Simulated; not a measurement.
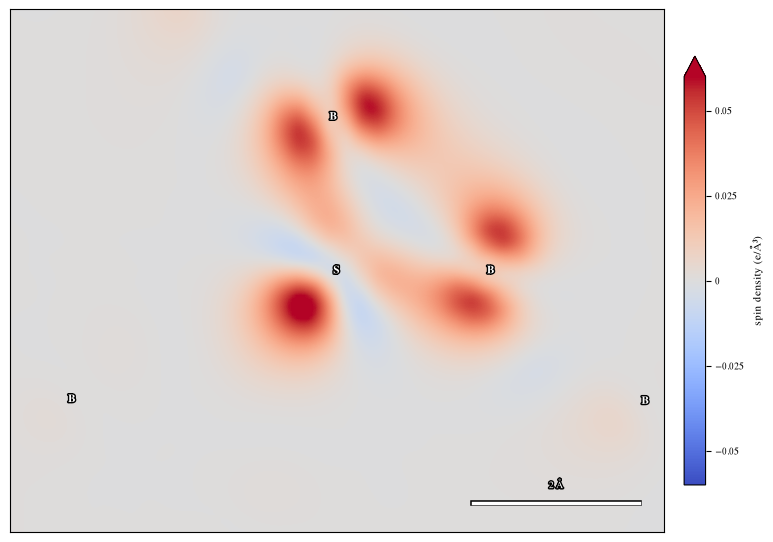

S on a nitrogen site in BN (64-site supercell, relaxed). Spin density (up less down): a map on a plane through the defect site (centre) and two of its neighbours; periodic copies of the defect may show near the edges.

Host space group Fmm2; k mesh 2×2×2, Gaussian smearing of 0.05 eV; spin-polarised. The whole host distorts in the relaxation (its database cell isn't a minimum at this level), so more than the defect changes. The S atom has relaxed 1.2 Å away from where it was put; distances are from its end position. The host cell comes from a database of computed structures, not from a measurement. Periodic copies of the defect are only 8.2 Å apart, so its states may overlap. The defect started at one place with small seeded moments; other sites and spin states weren't tried.

These are results of DFT PBE, scalar-relativistic, plane waves, PAW, not measurements.

In a PAW calculation such maps are meaningful between the atoms, not at the nuclei.

### What does the spin density show?

The supercell carries 1.0 μB.
The unpaired spin is localised: about 70 % of it stands above the even share that like atoms far from the site hold, and about 40 % lies on the four atoms within 1.9 Å of the site, out of 64. The largest shares are on the S atom at the site (20 %) and three B atoms 1.9 Å from the site (20 % together).
Shares are sums over atomic cells sized by the Bader volumes, so neighbours' cells catch the tails of the central atom's orbitals, and their own moments can be near zero or opposite.

Cost: 3 timed runs behind this (inputs of 64 atoms) needed 8.1 s to 9.6 min of wall time each, on 4 threads of Arm Neoverse V2. Launch command: `dft run input.yaml --threads 4 --pin off --max-ram 10240MiB --backend cpu --events-out ev --progress --plain --runs-dir out`. The machines were shared with other jobs. The program was a development build.
